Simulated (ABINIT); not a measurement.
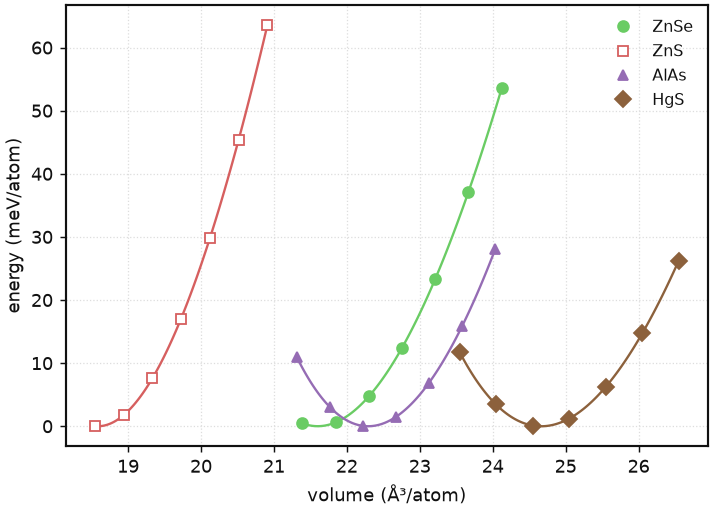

Calculation (ABINIT 10.8.3): plane-wave DFT, no spin polarisation; energies at scaled volumes of the given cell, shape and fractions fixed, counted from the fit's minimum, third-order Birch-Murnaghan fit. Level: LDA-Teter.

occupations Fermi–Dirac; smearing width 0.05 eV; potentials JTH PAW LDA v2.0; wave cutoff 544.2 eV.

Figure. Energy against volume, with one curve for each compound, for AlAs, HgS, ZnS and ZnSe (all in space group F-43m (No. 216)).

Settings that differ: ZnSe: k mesh 8×8×8; ZnS: k mesh 9×9×9; AlAs: k mesh 8×8×8; HgS: k mesh 8×8×8.

The fitted equilibrium volumes, smallest first, are ZnS 18.585, ZnSe 21.600, AlAs 22.292, HgS 24.664 Å³/atom. The fitted bulk moduli, smallest first, are HgS 67.6, ZnSe 70.3, AlAs 75.4, ZnS 87.1 GPa.

Caveats: the fit and the printed pressures may not fully agree, or the minimum may lie near the end of the range (ZnS); pressures at fixed basis lie under the slope of the energies; spin-orbit coupling left out, heavy elements (HgS); the cutoff is too low for a sound stress, which is left out (ZnSe, ZnS).

One of the inputs:
```
# Datasets: one volume each
ndtset 7
getwfk -1
scalecart1 3*0.9795861087
scalecart2 3*0.9864848297
scalecart3 3*0.9932883884
scalecart4 3*1.0000000000
scalecart5 3*1.0066227096
scalecart6 3*1.0131594038
scalecart7 3*1.0196128224

# Pseudopotentials
pp_dirpath "./"
pseudos "As.LDA_PW-JTH.xml, Al.LDA_PW-JTH.xml"

# Structure
acell 7.5641769609 7.5641769609 7.5641769609
rprim
     0.0000000000     0.7071067812     0.7071067812
     0.7071067812     0.0000000000     0.7071067812
     0.7071067812     0.7071067812     0.0000000000
ntypat 2
znucl 33 13
natom 2
typat 1 2
xred
     0.7500000000     0.7500000000     0.7500000000
     0.0000000000     0.0000000000     0.0000000000

# Plane-wave basis
ecut 20.0
pawecutdg 40.0

# k points
kptopt 1
ngkpt 8 8 8
nshiftk 1
shiftk 0.0 0.0 0.0

# Exchange and correlation
ixc 1

# Bands and occupations
nband 13
occopt 3
tsmear 0.05 eV

# SCF cycle
nstep 100
tolvrs 1.0e-9

# Output
iomode 3
prtwf 1
prtden 0
prteig 0
prtebands 0
enunit 1
```

Command:
```bash
abinit run.abi > log 2>&1
```

Timing: 4 timed runs behind this (LDA-Teter equation of state; inputs of 2 atoms) needed 80 s to 3.3 min of wall time each, on one thread of Arm Neoverse V1 or Arm Neoverse V2. The hosts were shared, so the times are rough.
